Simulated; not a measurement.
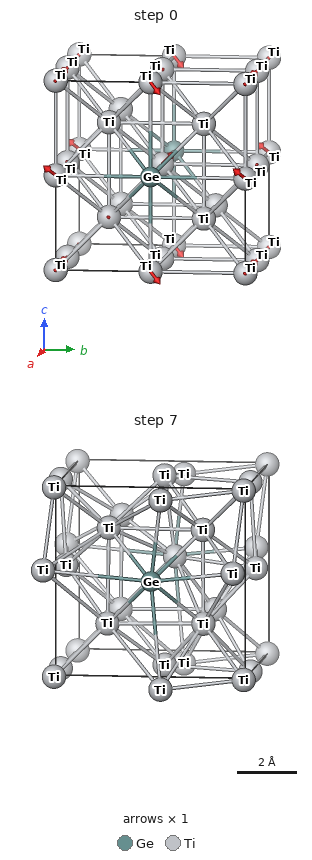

The structure of a defect cell of composition Ti$_{14}$Ge before (top) and after (bottom) a relaxation, at one scale. The red arrows give the displacements, at their true length.

Style: ball-and-stick. Shown: the cell of the calculation (origin shifted), from a free direction.

Case: Ge on a Ti site beside a Ti vacancy, charge +0, atoms relaxed.

Computed with an electronic-structure code, DFT PBE, scalar-relativistic, plane waves, PAW.

Input file:
```yaml
crystal:
  lattice:
    - [6.511011052, 0.0, 0.0]
    - [0.0, 6.511011052, 0.0]
    - [0.0, 0.0, 6.511011052]
  atoms:
    - { symbol: Ge, position: [0.0, 0.0, 0.0] }
    - { symbol: Ti, position: [0.5, 0.0, 0.0] }
    - { symbol: Ti, position: [0.0, 0.5, 0.0] }
    - { symbol: Ti, position: [0.0, 0.0, 0.5] }
    - { symbol: Ti, position: [0.5, 0.5, 0.0] }
    - { symbol: Ti, position: [0.5, 0.0, 0.5] }
    - { symbol: Ti, position: [0.75, 0.25, 0.25] }
    - { symbol: Ti, position: [0.0, 0.5, 0.5] }
    - { symbol: Ti, position: [0.25, 0.75, 0.25] }
    - { symbol: Ti, position: [0.25, 0.25, 0.75] }
    - { symbol: Ti, position: [0.5, 0.5, 0.5] }
    - { symbol: Ti, position: [0.75, 0.75, 0.25] }
    - { symbol: Ti, position: [0.75, 0.25, 0.75] }
    - { symbol: Ti, position: [0.25, 0.75, 0.75] }
    - { symbol: Ti, position: [0.75, 0.75, 0.75] }
basis:
  ecutwfc: 420
  xc_grid: 2
kpoints:
  mp_grid: { grid: [4, 4, 4], shift: [0.5, 0.5, 0.5] }
hamiltonian:
  xc: pbe
scf:
  occupations: { method: gaussian, width: 0.1 }
output:
  forces: true
  stress: false
  eigenvalues: true
  write_density: true
  write_potential: true
  elf: true
  volumetric_format: npy
relax:
  adjacent_minimum: "off"
  f_tol: 0.02
  max_steps: 60
```

Command:
```bash
dft run input.yaml --threads 4 --pin off --max-ram 10240MiB --backend cpu --events-out ev --progress --plain --runs-dir out
```

Summarise the run.

The energy falls by 1.092 eV per cell of the calculation in 7 geometry steps. Largest force component: 0.38 eV/Å at the start, 0.01 eV/Å at the end. The largest moves, 0.67 Å, are those of Ti2, Ti3 and Ti4. Ti2 goes along [−1 1 1]. Largest moves by element: Ti 0.67 Å, Ge 0.03 Å. The lattice vectors keep their values. Among the contacts that change: Ti2–Ti15 2.819 → 3.528 Å, Ge1–Ti2 3.256 → 3.698 Å, Ti2–Ti5 3.256 → 2.855 Å, Ge1–Ti2 (another image) 3.256 → 2.898 Å. The run took 99 s on 4 threads of Intel(R) Xeon(R) Platinum 8488C (Sapphire Rapids), with other jobs on the host, peak memory 1 GiB.

Limits of the set-up: the periodic images lie only 6.5 Å apart, so the values are limited by the cell's size.
